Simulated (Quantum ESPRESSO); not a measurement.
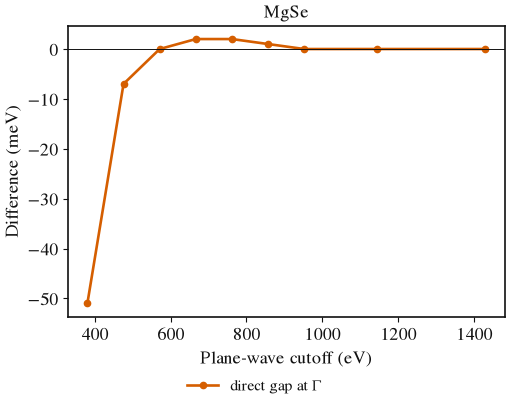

Gaps of MgSe, space group P1 (No. 1), 2 atoms in the cell, atoms moved at random, drawn with an rms of 0.1 Å (a = 4.20 Å, b = 4.20 Å, c = 4.20 Å, α = 60.00°, β = 60.00°, γ = 60.00°) as the plane-wave cutoff is raised, all else fixed but the density cutoff, which follows it. The plot shows differences from the last run. Method: PBE, SG15 PBE 1.2, no spin polarisation, no spin-orbit coupling, 7×7×7 k mesh, Fermi-Dirac smearing of 0.1 eV (Quantum ESPRESSO).

**Which plane-wave cutoff is enough for 10 meV?**

The direct gap at Γ starts −51 meV from the last run and stays within 10 meV of it from 476.2 eV on.

```csv
plane-wave cutoff,direct gap at Γ (eV)
381 eV,2.500
476.2 eV,2.544
571.4 eV,2.551
666.7 eV,2.553
761.9 eV,2.553
857.2 eV,2.552
952.4 eV,2.551
1143 eV,2.551
1429 eV,2.551
```

Spin-orbit coupling is left out, which matters for Se. LDA, GGA and most meta-GGA functionals understate gaps. The cell comes from a database of computed structures, and whether it is the stable form of this composition wasn't checked.

Timing: 9 timed runs behind this (PBE single point; inputs of 2 atoms) took 32 s to 4.1 min of wall time each (median 77 s), on one thread of Arm Neoverse V2. Launch command: `OMP_NUM_THREADS=1 pw.x -in pw.in > pw.out`. The hosts were shared with other jobs. Quantum ESPRESSO was version 7.5.
